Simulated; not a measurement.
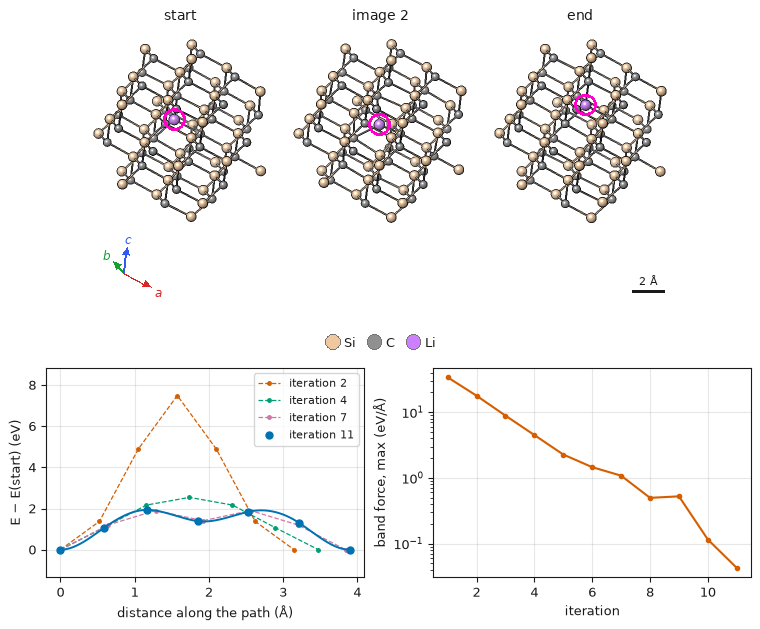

A search for the minimum-energy path of a defect cell of composition LiSi₁₆C₁₆ (cell charge +1) (33 atoms in the cell) by the nudged elastic band. Images are numbered from 0 (start) to 6 (end). The plot follows the band through its iterations. A ball-and-stick model of the atoms within 5.7 Å of the middle of the path, seen slightly off an axis. The moving atom is ringed, with any periodic copies. Bonds to atoms that aren't drawn are left out.

The calculation used DFT PBE, scalar-relativistic, plane waves, PAW. Set-up: plane-wave cutoff 420 eV; k-point mesh 2 × 2 × 2; Gaussian smearing 0.02 eV; 5 movable images; climbing image.

How did the profile develop, and is the result final?

The run is converged, with reservations. The band converged in 11 iterations. The largest component of the band force went from 34 to 0.043 eV/Å. The climbing image converged on the top of the path. Its curvatures weren't checked. The first iteration put the highest image at 13.51 eV. The barrier is about 1.93 eV in both directions, with image 2 at the top; the ends have the same energy. The profile has 2 maxima (images 2, 4) with a dip at image 3 (+1.39 eV), so the process runs in steps.

Limits of the set-up: the periodic images lie only 7.6 Å apart, so the values are limited by the cell's size; the cell is charged, on a uniform background, and energies carry no finite-size correction.

Cost: 6 min on 4 threads of Arm Neoverse V1, on a shared host, peak memory 1.7 GiB.
